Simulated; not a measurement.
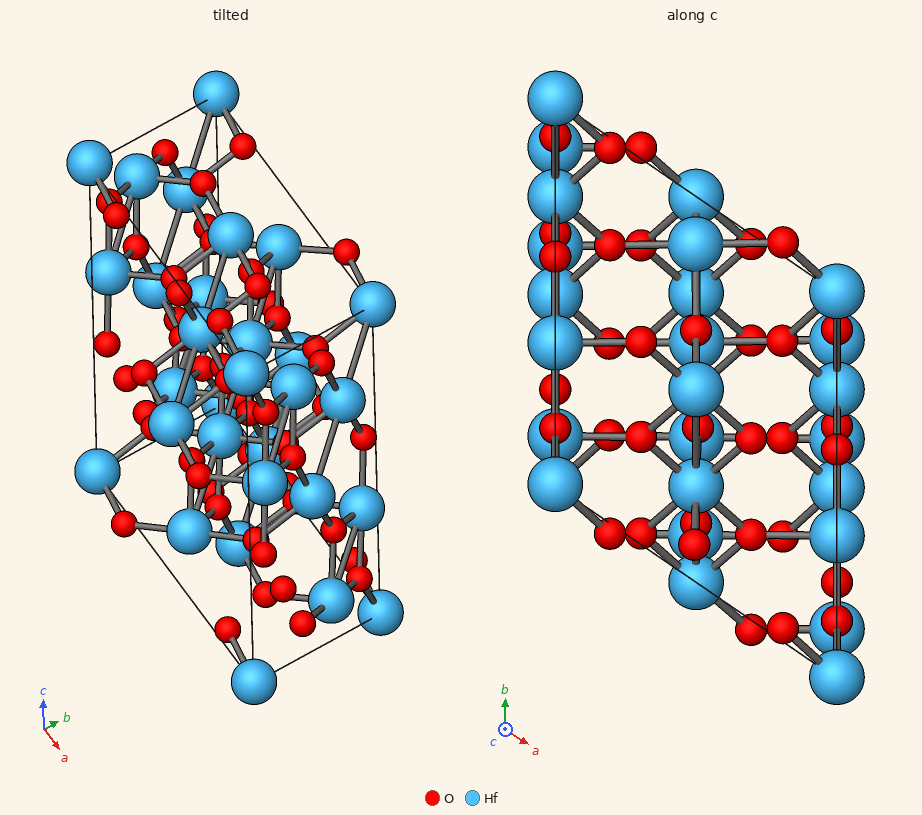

Ball-and-stick drawing of the structure, looking slightly off an axis and along the c axis. The frame is the simulation cell; atoms at its boundary are shown with their periodic copies.

- Formula: Hf5O11.
- The structure has Fmmm (No. 69) symmetry and a face-centred orthorhombic lattice.
- Cell content 15 Hf, 33 O; Z = 3.
- Counting contacts within bonding distance, the coordination numbers are Hf 7 to 8 (mean 7.9) and O 0 to 3 (mean 2.7). Some metal-metal contacts may not be counted.

The structure was taken from a structure listed in the Materials Project, repeated into a supercell with a point defect put in. The atoms were relaxed in a fixed cell with DFT PBEsol, scalar-relativistic, plane waves, PAW.

Run time: the PBEsol relaxation behind this (48 atoms in its input) took 2.6 min (wall time) on 4 threads of Arm Neoverse V2, with a peak memory of 2.8 GiB. The host was shared with other jobs. The program was a development build.
